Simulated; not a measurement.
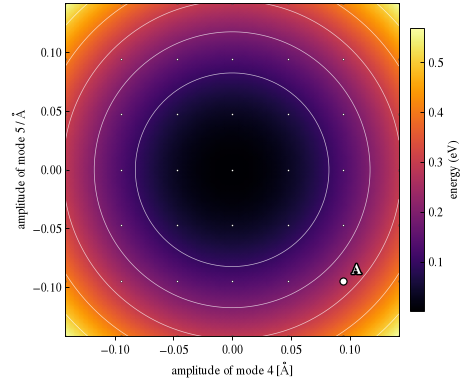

TaN (P6_3/mmc, No. 194; 4 atoms in the cell). 
- The energy is mapped over two normal modes frozen in (zone-centre modes of the 4-atom cell of this scan).
- The first coordinate is: amplitude of mode 4 (149 cm⁻¹), largest displacement; the second: amplitude of mode 5 (149 cm⁻¹), largest displacement.
- Nothing is relaxed (the cell and all other modes fixed).
- Grid: 7 × 7 points; 16 points were computed and 33 follow by symmetry.
- Points are written as (first, second).
- All energies are given in eV per cell relative to the lowest grid point.
- All numbers below come from DFT PBEsol, scalar-relativistic, plane waves, PAW. Settings: cutoff 520 eV, k-mesh 15×15×8 in the order of the run's cell vectors, gaussian smearing 0.15 eV, no spin polarisation.

Drawn: a smooth colour map with a few white contour lines, dots at the grid points, the point A. Between grid points the surface is interpolated.

### Is A at rest? If not, where is it pushed?

A, at (0.095 Å, −0.095 Å), is not a stationary point. The computed force is 2.7 eV for each Å towards smaller values of the first coordinate and 2.7 eV for each Å towards larger values of the second coordinate.

PAW datasets: the set soft_1.

Cost: the run behind this (4 atoms in its input) took 12 min of wall time on 2 threads of Arm Neoverse N1. Command: `dft run input.yaml --threads 2 --pin off --max-ram 4096MiB --backend cpu --events-out ev --progress --plain --runs-dir out`. The host was shared, so the time is rough. The program was a development build.
